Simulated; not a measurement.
Consider AlAu.

Input

```
crystal:
  lattice:
    - [3.2871726019, 0.0, 0.0]
    - [0.0, 3.2871726019, 0.0]
    - [0.0, 0.0, 3.2871726019]
  atoms:
    - { symbol: Au, position: [0.5, 0.5, 0.5] }
    - { symbol: Al, position: [0.0, 0.0, 0.0] }
hamiltonian:
  xc: pbe0
  pseudopotentials: { kind: paw }
kpoints:
  mp_grid: { grid: [6, 6, 6] }
scf:
  occupations: { method: fermi_dirac, width: 0.05 }
output:
  forces: true
  stress: true
  eigenvalues: true
  write_density: true
  write_potential: true
  elf: true
  volumetric_format: npy
```

Below, planes, directions and counts refer to the conventional cell (a = 3.29 Å, b = 3.29 Å, c = 3.29 Å, α = 90.00°, β = 90.00°, γ = 90.00°).

Space group Pm-3m; a structure from a database of computed crystals, not necessarily the ambient phase; computed pressure about −9 GPa in this cell.

Computed with Kohn-Sham DFT of a periodic cell, PBE0, built-in PAW.

> What will maps of the valence pseudo-density and electron localisation function show?

Al–Au (2.85 Å): the density is about 0.26 e/Å³ at the midpoint; the ELF is about 0.40 at the midpoint.

> Does the calculation give a band gap?

It has no gap at the Fermi level at this level of theory.

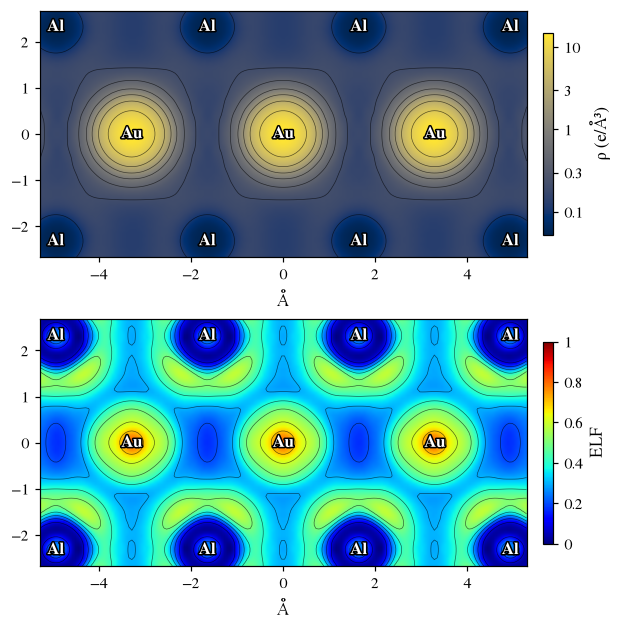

Computed valence pseudo-density and electron localisation function on the (110) plane of the conventional cell, in this order. 

The density is the valence pseudo-density of a PAW calculation; it isn't the true density close to the nuclei.

Cost: the PBE0 single point behind this (2 atoms in its input) took 10 s on one NVIDIA H100 GPU, with 2 threads of AMD EPYC 7R13 (Zen 3). The host was shared, and the program was a development build.
